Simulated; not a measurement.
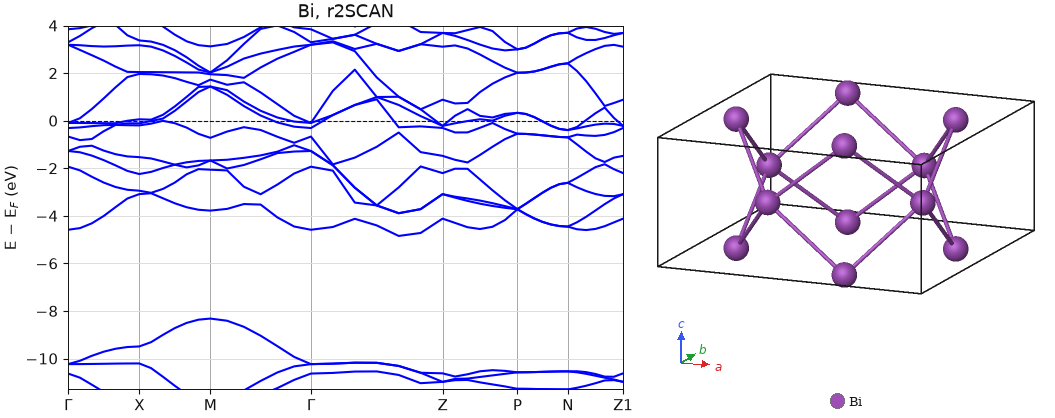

Write a caption that states what the plot shows.

Band structure of Bi, space group I4/mcm, 4 atoms in the primitive cell (a = 8.899 Å, c = 4.131 Å (tetragonal axes)), beside the structure. Method: r2SCAN, all-electron LAPW, no spin polarisation, no spin-orbit coupling, 7×7×7 k mesh, Fermi-Dirac smearing of 0.05 eV. Energies are counted from the Fermi level. The path runs straight from each named point to the next. The path has few k points, so lines between them are rough.

A metal: bands cross the Fermi level along this path. At X the nearest levels lie 0.11 eV below and 0.06 eV above the Fermi level.

Spin-orbit coupling is left out, which matters for Bi. This isn't the form of Bi at room conditions, which is rhombohedral. Bands are joined in order of energy, so crossings between the computed points show as kinks or gaps. In reduced coordinates of the cell that was run, X is (0, 0, 0.5), M is (−0.5, 0.5, 0.5), Z is (0.304, 0.304, −0.304), P is (0.25, 0.25, 0.25), N is (0, 0.5, 0) and Z1 is (−0.304, 0.696, 0.304).

The r2SCAN band structure behind this (4 atoms in its input) needed 48 s (wall time) on 2 threads of Arm Neoverse V2, with a peak memory of 0.81 GiB. Command: `dft run input.yaml --threads 2 --pin off --max-ram 8192MiB --backend cpu --events-out ev --progress --plain --runs-dir out`. The host was shared, and the program was a development build.
